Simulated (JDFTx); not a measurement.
**Run report: NiSb, geometry relaxation (part 3 of 3)**

The same run, continued: NiSb (P6₃/mmc, 4 atoms in the cell); Kohn-Sham DFT of a periodic cell, PBE, PseudoDojo-SR-PBE-0.5-standard, spin-polarised (JDFTx 1.7.0 (patched build)); cutoff 1333.36 eV, 2×2×1 k-mesh, fermi-dirac of 0.05 eV, collinear spins. The structure derives from an entry of the Crystallography Open Database. The settings are looser than a standard set-up, so the numbers are not reference values.

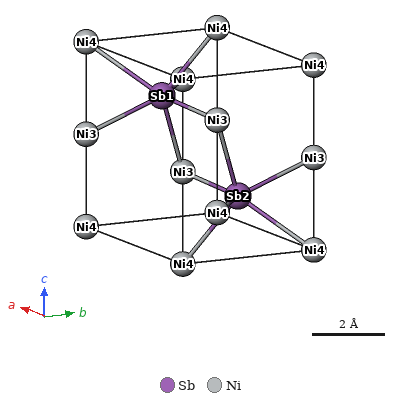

Figure 1. The geometry at step 4 of the log (ball-and-stick view of the cell of the calculation, seen at an oblique angle; atoms are numbered from 1 in the order of the input).

Output, continued
```
LatticeMinimize: Iter:   5  F: -489.045849387835062  |grad|_K:  5.279e-04  alpha:  1.000e+00  linmin:  2.492e-01

#--- Lowdin population analysis ---
# oxidation-state Sb -0.261 -0.261
# magnetic-moments Sb +0.038 +0.038
# oxidation-state Ni +0.440 +0.440
# magnetic-moments Ni +0.215 +0.215

-------- Electronic minimization -----------
Will mix electronic density at each iteration.
	FillingsUpdate:  mu: +0.552319630  nElectrons: 66.000000  magneticMoment: [ Abs: 0.55456  Tot: +0.49601 ]
	FillingsUpdate:  mu: +0.553676215  nElectrons: 66.000000  magneticMoment: [ Abs: 0.55553  Tot: +0.49686 ]
SCF: Cycle:  0   F: -489.045849948594821   dF: -3.522e-06   |Residual|: 3.961e-04   |deigs|: 3.052e-04
	FillingsUpdate:  mu: +0.553616577  nElectrons: 66.000000  magneticMoment: [ Abs: 0.55536  Tot: +0.49686 ]
SCF: Cycle:  1   F: -489.045850145996781   dF: -1.974e-07   |Residual|: 3.289e-04   |deigs|: 2.222e-04
	FillingsUpdate:  mu: +0.553651595  nElectrons: 66.000000  magneticMoment: [ Abs: 0.55532  Tot: +0.49685 ]
[... 3 further cycles ...]
SCF: Cycle:  5   F: -489.045850244590838   dF: -9.358e-10   |Residual|: 4.294e-06   |deigs|: 1.671e-04
	FillingsUpdate:  mu: +0.553652856  nElectrons: 66.000000  magneticMoment: [ Abs: 0.55528  Tot: +0.49683 ]
SCF: Cycle:  6   F: -489.045850244981295   dF: -3.905e-10   |Residual|: 1.397e-06   |deigs|: 1.831e-04
SCF: Converged (|Delta E|<1.000000e-09 for 2 iters).

Setting wave functions to eigenvectors of Hamiltonian
# Lattice vectors:
R =
[      7.19828     -3.59914            0  ]
[  1.70183e-12      6.23389            0  ]
[            0            0         10.6  ]
unit cell volume = 475.658

# Strain tensor in Cartesian coordinates:
[    -0.030253  2.29264e-13            0  ]
[   2.2927e-13    -0.030253            0  ]
[            0            0    0.0955641  ]

# Stress tensor in Cartesian coordinates [Eh/a0^3]:
[ -2.59725e-06            0            0  ]
[            0 -2.59725e-06            0  ]
[            0            0 -3.55559e-06  ]

# Ionic positions in cartesian coordinates:
ion Sb   3.599140360404560   2.077964655974288   7.950013871664113 1
ion Sb  -0.000000000031342   4.155929311946875   2.650004623878908 1
ion Ni   0.000000000000000   0.000000000000000   5.300009247771510 1
ion Ni  -0.000000000000000  -0.000000000000000  -0.000000000013695 1

# Forces in Cartesian coordinates:
force Sb   0.000000000000000  -0.000000000000000  -0.000000000000000 1
force Sb   0.000000000000000  -0.000000000000000   0.000000000000000 1
force Ni   0.000000000000000   0.000000000000000  -0.000000000000000 1
force Ni  -0.000000000000000  -0.000000000000000  -0.000000000000000 1

# Energy components:
   Eewald =     -312.5420575612833431
       EH =      157.0991635219910734
     Eloc =     -446.6156459086788004
      Enl =      -92.1637873942967190
      Exc =      -88.5127135982664726
 Exc_core =       28.5025677218786910
       KE =      265.1875268984886702
-------------------------------------
     Etot =     -489.0449463201669573
       TS =        0.0009039248143384
-------------------------------------
        F =     -489.0458502449812954

LatticeMinimize: Iter:   6  F: -489.045850244981295  |grad|_K:  3.146e-04  alpha:  1.000e+00  linmin:  9.940e-01

#--- Lowdin population analysis ---
# oxidation-state Sb -0.261 -0.261
# magnetic-moments Sb +0.038 +0.038
# oxidation-state Ni +0.440 +0.440
# magnetic-moments Ni +0.215 +0.215

-------- Electronic minimization -----------
Will mix electronic density at each iteration.
	FillingsUpdate:  mu: +0.553652856  nElectrons: 66.000000  magneticMoment: [ Abs: 0.55563  Tot: +0.49715 ]
	FillingsUpdate:  mu: +0.553150799  nElectrons: 66.000000  magneticMoment: [ Abs: 0.55527  Tot: +0.49683 ]
SCF: Cycle:  0   F: -489.045850673265534   dF: -4.561e-07   |Residual|: 1.333e-04   |deigs|: 2.212e-04
	FillingsUpdate:  mu: +0.553175170  nElectrons: 66.000000  magneticMoment: [ Abs: 0.55531  Tot: +0.49684 ]
SCF: Cycle:  1   F: -489.045850700421340   dF: -2.716e-08   |Residual|: 1.274e-04   |deigs|: 1.552e-04
	FillingsUpdate:  mu: +0.553163062  nElectrons: 66.000000  magneticMoment: [ Abs: 0.55533  Tot: +0.49684 ]
SCF: Cycle:  2   F: -489.045850712569234   dF: -1.215e-08   |Residual|: 6.252e-05   |deigs|: 1.251e-04
	FillingsUpdate:  mu: +0.553157892  nElectrons: 66.000000  magneticMoment: [ Abs: 0.55536  Tot: +0.49684 ]
SCF: Cycle:  3   F: -489.045850713506752   dF: -9.375e-10   |Residual|: 2.953e-05   |deigs|: 1.433e-04
	FillingsUpdate:  mu: +0.553161641  nElectrons: 66.000000  magneticMoment: [ Abs: 0.55534  Tot: +0.49684 ]
SCF: Cycle:  4   F: -489.045850714485823   dF: -9.791e-10   |Residual|: 6.120e-06   |deigs|: 1.347e-04
SCF: Converged (|Delta E|<1.000000e-09 for 2 iters).

Setting wave functions to eigenvectors of Hamiltonian
# Lattice vectors:
R =
[      7.19964     -3.59982            0  ]
[  1.69224e-12      6.23507            0  ]
[            0            0      10.6027  ]
unit cell volume = 475.958

# Strain tensor in Cartesian coordinates:
[   -0.0300702     2.28e-13            0  ]
[  2.27977e-13   -0.0300702            0  ]
[            0            0    0.0958426  ]

# Stress tensor in Cartesian coordinates [Eh/a0^3]:
[ -2.54429e-07            0            0  ]
[            0 -2.54429e-07            0  ]
[            0            0  -1.7945e-07  ]

# Ionic positions in cartesian coordinates:
ion Sb   3.599819084129324   2.078356517299504   7.952034443910297 1
ion Sb  -0.000000000031354   4.156713034597317   2.650678147960967 1
ion Ni   0.000000000000000   0.000000000000000   5.301356295935632 1
ion Ni  -0.000000000000000  -0.000000000000000  -0.000000000013698 1

# Forces in Cartesian coordinates:
force Sb  -0.000000000000000  -0.000000000000000   0.000000000000000 1
force Sb   0.000000000000000   0.000000000000000   0.000000000000000 1
force Ni  -0.000000000000000  -0.000000000000000   0.000000000000000 1
force Ni   0.000000000000000   0.000000000000000  -0.000000000000000 1

# Energy components:
   Eewald =     -312.4770628890794910
       EH =      157.1370107393528315
     Eloc =     -446.7174532976172827
      Enl =      -92.1644797075329905
      Exc =      -88.5118441515284644
 Exc_core =       28.5025677113317499
       KE =      265.1863148230112301
-------------------------------------
     Etot =     -489.0449467720624170
       TS =        0.0009039424234183
-------------------------------------
        F =     -489.0458507144858231

LatticeMinimize: Iter:   7  F: -489.045850714485823  |grad|_K:  2.476e-05  alpha:  1.000e+00  linmin: -9.557e-01
LatticeMinimize: Converged (|Delta F|<1.000000e-06 for 2 iters).

#--- Lowdin population analysis ---
# oxidation-state Sb -0.261 -0.261
# magnetic-moments Sb +0.038 +0.038
# oxidation-state Ni +0.440 +0.440
# magnetic-moments Ni +0.215 +0.215

Dumping 'run.eigStats' ...
	eMin: -3.241787 at state 0 ( [ +0.000000 +0.000000 +0.000000 ] spin 1 )
	HOMO: +0.541829 at state 1 ( [ +0.000000 +0.500000 +0.000000 ] spin 1 )
	mu  : +0.553162
	LUMO: +0.554415 at state 3 ( [ +0.000000 +0.500000 +0.000000 ] spin -1 )
	eMax: +1.027431 at state 1 ( [ +0.000000 +0.500000 +0.000000 ] spin 1 )
	HOMO-LUMO gap: +0.012586
	Optical gap  : +0.037316 at state 1 ( [ +0.000000 +0.500000 +0.000000 ] spin 1 )
Done!
```

Trajectory as extended XYZ (Å, eV, eV/Å), 8 frames, from step=0 to step=7
```
4
Lattice="3.9280 0.0000 0.0000 -1.9640 3.4017 0.0000 0.0000 0.0000 5.1200" Properties=species:S:1:pos:R:3:forces:R:3 step=0 energy=-13307.15450
Sb    1.9640    1.1339    3.8400    0.0000   0.0000   0.0000
Sb    0.0000    2.2678    1.2800    0.0000   0.0000   0.0000
Ni    0.0000    0.0000    2.5600    0.0000   0.0000   0.0000
Ni    0.0000    0.0000    0.0000    0.0000   0.0000   0.0000
4
Lattice="3.9270 0.0000 0.0000 -1.9635 3.4009 0.0000 0.0000 0.0000 5.2142" Properties=species:S:1:pos:R:3:forces:R:3 step=1 energy=-13307.31145
Sb    1.9635    1.1336    3.9107    0.0000   0.0000   0.0000
Sb    0.0000    2.2673    1.3036    0.0000   0.0000   0.0000
Ni    0.0000    0.0000    2.6071    0.0000   0.0000   0.0000
Ni    0.0000    0.0000    0.0000    0.0000   0.0000   0.0000
4
Lattice="3.9089 0.0000 0.0000 -1.9544 3.3852 0.0000 0.0000 0.0000 5.4492" Properties=species:S:1:pos:R:3:forces:R:3 step=2 energy=-13307.52438
Sb    1.9544    1.1284    4.0869    0.0000   0.0000   0.0000
Sb    0.0000    2.2568    1.3623    0.0000   0.0000   0.0000
Ni    0.0000    0.0000    2.7246    0.0000   0.0000   0.0000
Ni    0.0000    0.0000    0.0000    0.0000   0.0000   0.0000
4
Lattice="3.8499 0.0000 0.0000 -1.9250 3.3341 0.0000 0.0000 0.0000 5.5311" Properties=species:S:1:pos:R:3:forces:R:3 step=3 energy=-13307.59726
Sb    1.9250    1.1114    4.1483    0.0000   0.0000   0.0000
Sb    0.0000    2.2228    1.3828    0.0000   0.0000   0.0000
Ni    0.0000    0.0000    2.7656    0.0000   0.0000   0.0000
Ni    0.0000    0.0000    0.0000    0.0000   0.0000   0.0000
4
Lattice="3.8018 0.0000 0.0000 -1.9009 3.2925 0.0000 0.0000 0.0000 5.6226" Properties=species:S:1:pos:R:3:forces:R:3 step=4 energy=-13307.61493
Sb    1.9009    1.0975    4.2169    0.0000   0.0000   0.0000
Sb    0.0000    2.1950    1.4056    0.0000   0.0000   0.0000
Ni    0.0000    0.0000    2.8113    0.0000   0.0000   0.0000
Ni    0.0000    0.0000    0.0000    0.0000   0.0000   0.0000
4
Lattice="3.8109 0.0000 0.0000 -1.9055 3.3004 0.0000 0.0000 0.0000 5.6137" Properties=species:S:1:pos:R:3:forces:R:3 step=5 energy=-13307.61550
Sb    1.9055    1.1001    4.2103    0.0000   0.0000   0.0000
Sb    0.0000    2.2002    1.4034    0.0000   0.0000   0.0000
Ni    0.0000    0.0000    2.8069    0.0000   0.0000   0.0000
Ni    0.0000    0.0000    0.0000    0.0000   0.0000   0.0000
4
Lattice="3.8092 0.0000 0.0000 -1.9046 3.2988 0.0000 0.0000 0.0000 5.6093" Properties=species:S:1:pos:R:3:forces:R:3 step=6 energy=-13307.61552
Sb    1.9046    1.0996    4.2070    0.0000   0.0000   0.0000
Sb    0.0000    2.1992    1.4023    0.0000   0.0000   0.0000
Ni    0.0000    0.0000    2.8046    0.0000   0.0000   0.0000
Ni    0.0000    0.0000    0.0000    0.0000   0.0000   0.0000
4
Lattice="3.8099 0.0000 0.0000 -1.9049 3.2995 0.0000 0.0000 0.0000 5.6107" Properties=species:S:1:pos:R:3:forces:R:3 step=7 energy=-13307.61554
Sb    1.9049    1.0998    4.2080    0.0000   0.0000   0.0000
Sb    0.0000    2.1996    1.4027    0.0000   0.0000   0.0000
Ni    0.0000    0.0000    2.8054    0.0000   0.0000   0.0000
Ni    0.0000    0.0000    0.0000    0.0000   0.0000   0.0000
```

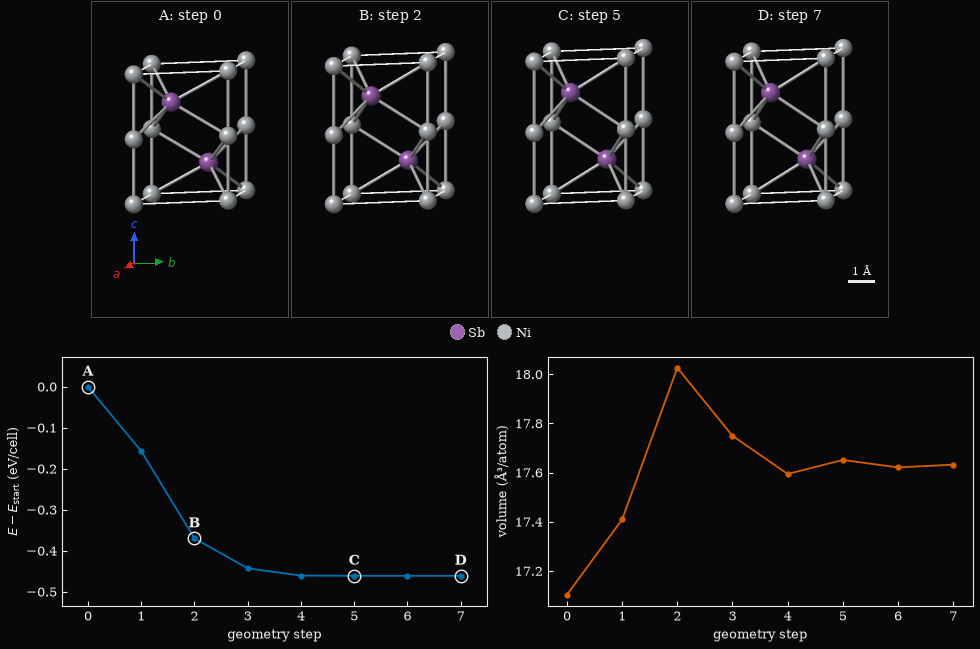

Figure 2. Frames of the relaxation (ball-and-stick view of the cell of the calculation, seen slightly off an axis) above the curves, on which the letters mark them (steps are counted from 0).

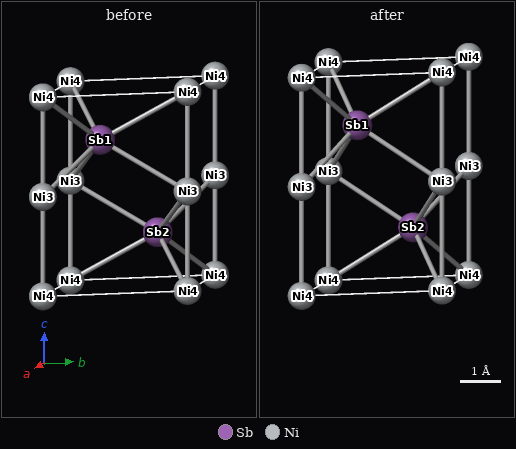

Figure 3. Before (left) and after (right) the relaxation, at one scale (ball-and-stick view of the cell of the calculation, seen slightly off an axis). The energy falls by 0.461 eV per cell of the calculation in 7 geometry steps. All forces vanish by symmetry, so only the cell relaxes. The atoms keep their places relative to the cell (all moves are under 0.005 Å). Cell: a = b 3.928 → 3.810 Å (−3.0 %), c 5.120 → 5.611 Å (+9.6 %). Volume +3.1 %. Among the contacts that change: Ni3–Ni4 2.560 → 2.805 Å, Sb1–Ni3 2.604 → 2.609 Å. Among the angles that change: Ni3–Sb1–Ni4 58.9° → 65.1°, Ni3–Sb1–Ni3 97.9° → 93.8°. The space group stays P6_3/mmc (No. 194). (Atoms are counted from 1 in the order of the input.)

This output came from the following input.

Input file
```
lattice \
    7.4228442175    -3.7114221088     0.0000000000 \
    0.0000000000     6.4283716608     0.0000000000 \
    0.0000000000     0.0000000000     9.6753977581
coords-type Cartesian
ion Sb     3.7114221091     2.1427905534     7.2565483186 1
ion Sb    -0.0000000004     4.2855811074     2.4188494395 1
ion Ni     0.0000000000     0.0000000000     4.8376988790 1
ion Ni     0.0000000000     0.0000000000     0.0000000000 1

ion-species pseudo/Sb.upf
ion-species pseudo/Ni.upf
elec-cutoff 49 392
elec-ex-corr gga-PBE
kpoint-folding 2 2 1
elec-smearing Fermi 0.0018374661
elec-n-bands 44
spintype z-spin
initial-magnetic-moments Ni 1 1
elec-initial-magnetization 2 no
electronic-SCF nIterations 100 energyDiffThreshold 1e-09
electronic-minimize nIterations 30 energyDiffThreshold 1e-7
forces-output-coords Cartesian
lattice-minimize nIterations 40 energyDiffThreshold 1e-6

dump-name run.$VAR
dump End Ecomponents EigStats BandEigs Kpoints Forces Stress ElecDensity Dtot
```

Launch command:
```bash
jdftx -c 1 -i NiSb.in -o NiSb.out
```

Results in brief

```tsv
quantity	value
outcome	converged
space group (tolerance 0.01 Å)	P6₃/mmc (194)
electrons treated	66
free energy	−13307.6155 eV
Fermi energy	15.052 eV
gap on the k-point mesh	none (metallic)
net moment of the cell	0.50 μB
integrated absolute moment	0.56 μB
pressure	0.01 GPa
final volume	70.53 Å³
largest force (length of the vector) at the end	under 0.001 eV/Å
final cell	a = 3.810 Å, b = 3.810 Å, c = 5.611 Å, α = 90.00°, β = 90.00°, γ = 120.00°
hardware	1 thread of Intel Xeon (Granite Rapids), 32 GiB of memory available, shared host
```

Settings noted for this run: pseudopotentials set to PseudoDojo-SR-PBE-0.5-standard. The settings depart from the standard set-up of this series, which can bear on the numbers. Points of doubt noted for this run: coarse mesh.
